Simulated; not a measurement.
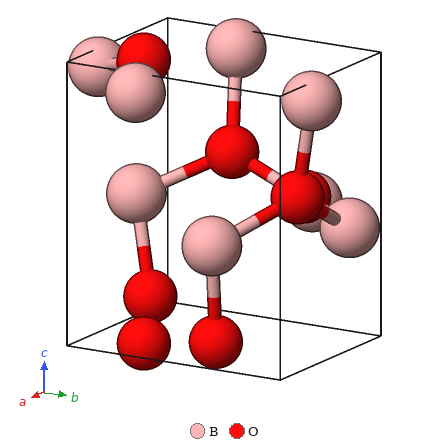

System: B₂O₃, space group Cmc2_1 (No. 36). The picture shows the cell.

Starting cell:
```yaml
crystal:
  lattice:
    - [3.91320, -2.31229, 0.00000]
    - [3.91320, 2.31229, 0.00000]
    - [0.00000, 0.00000, 4.13475]
  atoms:
    - { symbol: B, position: [0.32395, 0.00634, 0.43231] }
    - { symbol: B, position: [0.67605, 0.99366, 0.93231] }
    - { symbol: B, position: [0.00634, 0.32395, 0.93231] }
    - { symbol: B, position: [0.99366, 0.67605, 0.43231] }
    - { symbol: O, position: [0.24477, 0.75523, 0.49995] }
    - { symbol: O, position: [0.75523, 0.24477, 0.99995] }
    - { symbol: O, position: [0.66029, 0.92084, 0.58142] }
    - { symbol: O, position: [0.33971, 0.07916, 0.08142] }
    - { symbol: O, position: [0.92084, 0.66029, 0.08142] }
    - { symbol: O, position: [0.07916, 0.33971, 0.58142] }
```

How it was computed, with an electronic-structure code: Born effective charges by linear response at the zone centre, in units of the proton charge, Cartesian axes of the given cell; DFT, PBEsol, plane waves, PAW. Level: PBEsol, no spin polarisation.

periodic directions 3; potentials PAW; wave cutoff 420 eV; k mesh 6×6×6.

Describe the result: the mean Born effective charge of each atom. The cases: B 1; B 2; B 3; B 4; O 1; O 2; O 3; O 4; O 5; O 6.

B 1, B 2, B 3 and B 4 share the largest size, 2.59 e, and the charges add up to 0.00 e. O 1 and O 2 are equally anisotropic; for O 1: its diagonal components run from −2.98 to −1.08 e. The Born charge xx, in e, is 2.877 for B 1, 2.877 for B 2, 2.877 for B 3, 2.877 for B 4, −2.982 for O 1, −2.982 for O 2, −1.386 for O 3, −1.386 for O 4, −1.386 for O 5 and −1.386 for O 6. The Born charge zz, in e, is 2.474 for B 1, 2.474 for B 2, 2.474 for B 3, 2.474 for B 4, −1.080 for O 1, −1.080 for O 2, −1.934 for O 3, −1.934 for O 4, −1.934 for O 5 and −1.934 for O 6.

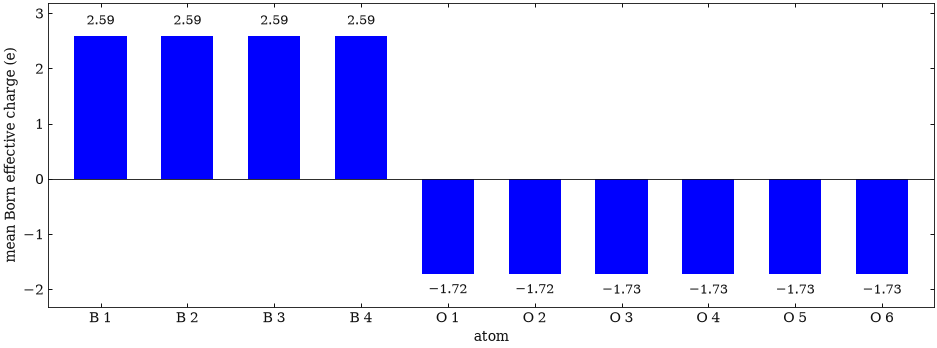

The PBEsol phonon run behind this needed 2.5 min of wall time on 4 threads of AMD EPYC (Zen 3), with a peak memory of 1.4 GiB. Launch command: `dft run input.yaml --threads 4 --pin off --max-ram 6451MiB --backend cpu --events-out ev --progress --plain --runs-dir out`. The host was shared, and the program was a development build.
